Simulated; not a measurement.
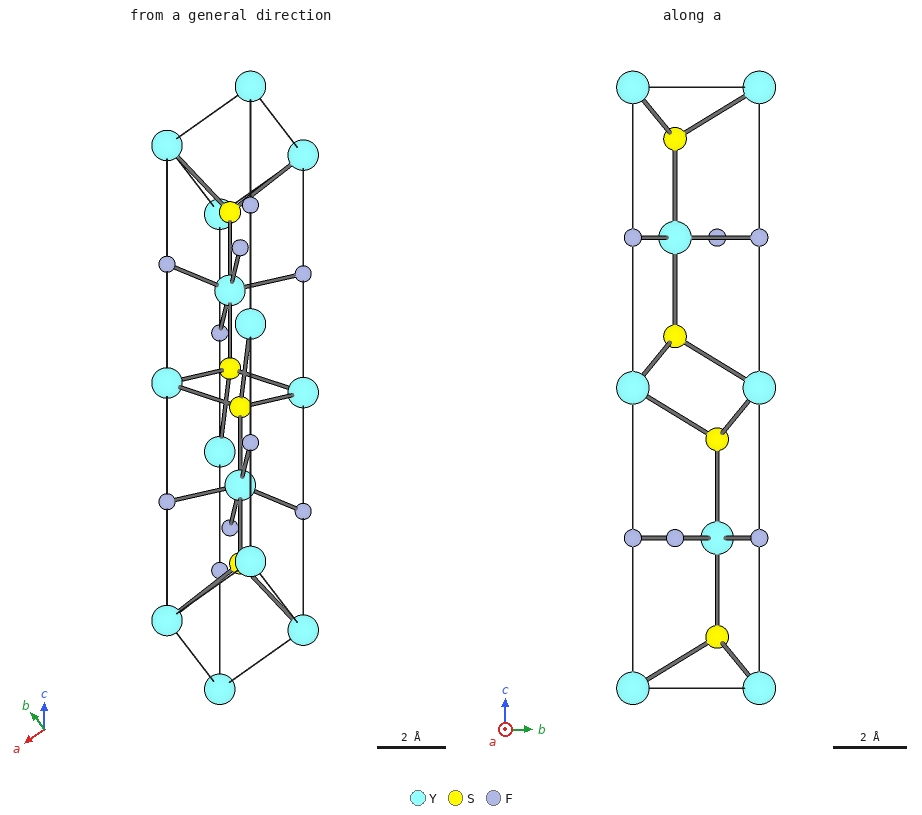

Ball-and-stick representation of a periodic structure, projected from a general direction and along the a axis. The edges of the conventional unit cell are marked.

Bond cut-offs: F–Y up to 3.21 Å, S–Y up to 3.45 Å (cut-off distances).

> What is the chemical formula?

YSF. The cell holds 4 Y, 4 S, 4 F, counting shared atoms by their share.

> What lattice type does the structure have?

Primitive hexagonal.

> Which atoms are bonded to S?

Four Y at about 2.7 Å.

> Is the bonded network molecular, chain-like, layered or three-dimensional?

The bonds build a three-dimensional framework.

It goes back to a structure as deposited in the Crystallography Open Database. The atoms were relaxed in a fixed cell with DFT, PBE, plane-wave PAW, scalar-relativistic.

Run time: a run of the calculation behind this (12 atoms in its input) took 70 s (wall time) on one thread of Arm Neoverse N1. The host was shared, and the program was a development build.
